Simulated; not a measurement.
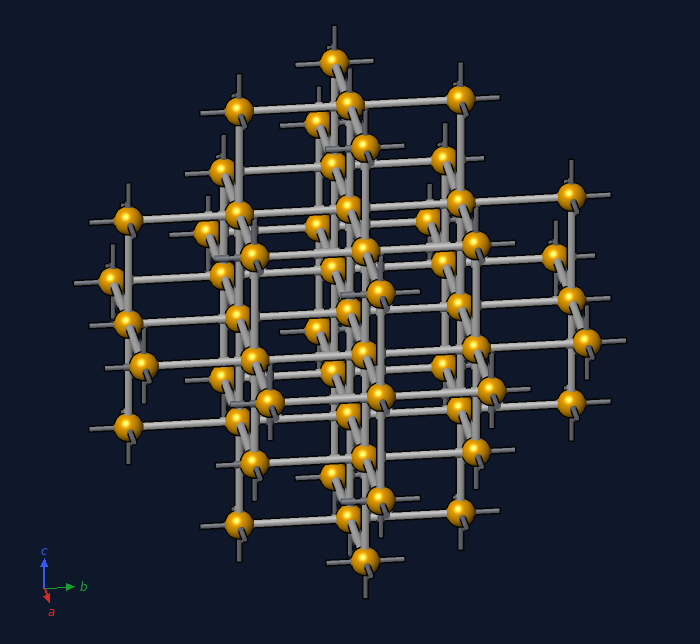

The picture shows a finite piece of the underlying net of a crystal structure, nodes on the atoms' positions. Nodes are coloured by topological kind. Short stubs are edges that leave the cut-out.

Question: Classify the net: periodicity, connectivity, name.

Answer: A uninodal 6-connected, three-periodic net. It is the pcu net, known from NaCl, ReO3 and the B-X framework of perovskite.

Question: Give point symbol and coordination sequence.

Answer: 4^12.6^3, sequence 6, 18, 38, 66, 102, 146.

Where the net comes from. CaO (space group Fm-3m, No. 225): the end point of a relaxation with DFT PBEsol, scalar-relativistic, plane waves, PAW. Bonds are taken as Ca–O below 2.7 Å; no other contact counts. Atoms with one bond or none are removed and atoms with two bonds are replaced by edges, until no such atom is left. Ca and O are 6-connected nodes.

Time and hardware: the PBEsol cell relaxation behind this (2 atoms in its input) took 7.7 s on one thread (processor not recorded). Launch command: `dft run input.yaml --threads 1 --pin off --max-ram 1228MiB --backend cpu --events-out ev --progress --plain --runs-dir out`. The program was a development build.
